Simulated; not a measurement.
System: AlPt, space group Pm-3m (No. 221).

Starting cell:
```cif
data_structure
_symmetry_space_group_name_H-M 'P 1'
_symmetry_Int_Tables_number 1
_cell_length_a 3.0915
_cell_length_b 3.0915
_cell_length_c 3.0915
_cell_angle_alpha 90.000
_cell_angle_beta 90.000
_cell_angle_gamma 90.000
_cell_volume 29.55
loop_
_atom_site_label
_atom_site_type_symbol
_atom_site_fract_x
_atom_site_fract_y
_atom_site_fract_z
_atom_site_occupancy
Pt1 Pt 0.50000 0.50000 0.50000 1
Al1 Al 0.00000 0.00000 0.00000 1
```

Computed with an electronic-structure code: plane-wave DFT, no spin polarisation; energies at scaled volumes of the given cell, shape and fractions fixed, counted from the fit's minimum, third-order Birch-Murnaghan fit. Level: PBE.

| setting | value |
| --- | --- |
| k mesh | 9×9×9 |
| occupations | Fermi–Dirac |
| smearing width | 0.05 eV |
| potentials | built-in PAW |
| wave cutoff | 420 eV |
| density cutoff | 1680 eV |

Describe the result: the energy and pressure against volume. The volume takes the values 13.89, 14.18, 14.48, 14.77, 15.07, 15.36, 15.66 Å³/atom.

A third-order Birch–Murnaghan fit gives V0 = 14.75 Å³/atom, B0 = 185 GPa and B′ = 4.7. The energy is 32.97 meV/atom at volume 13.89 Å³/atom and 28.73 meV/atom at 15.66 Å³/atom; the lowest computed point is at volume 14.77 Å³/atom (0.02 meV/atom), and no other minimum shows. The pressure falls from 12.93 GPa at volume 13.89 Å³/atom to −9.58 GPa at 15.66 Å³/atom, and changes sign near 14.75 Å³/atom.

```csv
volume (Å³/atom),energy (meV/atom),pressure (GPa)
13.89,32.97,12.93
14.18,13.75,8.02
14.48,3.06,3.64
14.77,0.02,-0.26
15.07,3.75,-3.73
15.36,13.54,-6.83
15.66,28.73,-9.58
```

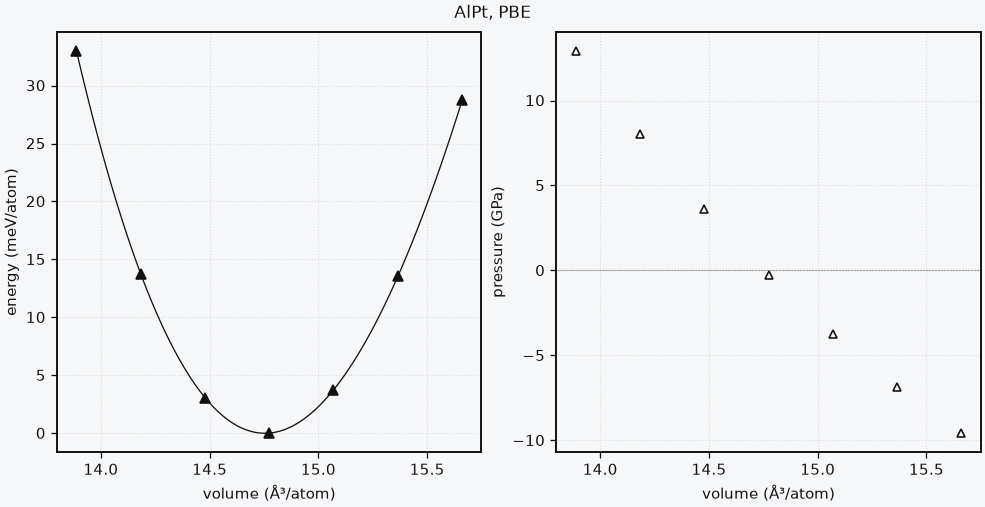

Keep in mind: spin-orbit coupling left out, heavy elements.

Run time: the PBE equation of state behind this (2 atoms in its input) took 6.8 s on 2 threads of Intel Xeon at 2.7 GHz. The host was shared with other jobs. The program was a development build.
